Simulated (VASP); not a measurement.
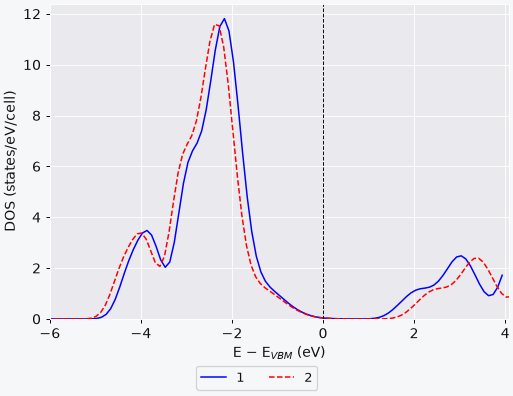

Total densities of states of cubic perovskite-type CsPbBr₃, space group Pm-3m (No. 221), 5 atoms in the cell (cubic a = 5.870 Å), by two methods on the same cell. The DOS curves are built from the levels of the k mesh with Gaussians 0.55 eV wide, which also blur the band edges; ripples of that width can come from the mesh. Each is counted from its own valence-band top.

### Which curve is which? The methods: PBE, r2SCAN.

1 is PBE; 2 is r2SCAN. PBE gives a gap of 1.53 eV and r2SCAN gives a gap of 1.90 eV.

Settings. PBE: VASP PAW PBE potentials, release 64 (Pb_d, Cs_sv, Br), no spin polarisation, no spin-orbit coupling, 6×6×6 k mesh, 520 eV cutoff, Gaussian smearing of 0.02 eV (VASP). r2SCAN: VASP PAW PBE potentials, release 64 (Pb_d, Cs_sv, Br), no spin polarisation, no spin-orbit coupling, 6×6×6 k mesh, 520 eV cutoff, Gaussian smearing of 0.02 eV (VASP).

Gaps are the smallest over all k points computed. Spin-orbit coupling is left out, which matters for Pb and Br. CsPbBr3 is cubic only at high temperature; at room temperature it is distorted. r2SCAN: the PAW data sets were made with another functional.

Wall times with 5 atoms in the input: PBE band structure, 2.1 min; r2SCAN band structure, 6.8 min. They ran on 2 MPI ranks of Intel Xeon 6975P-C (Granite Rapids). Launch command: `mpirun -np 2 vasp_std > vasp.out`. This isn't a like-for-like benchmark. The hosts were shared with other jobs.
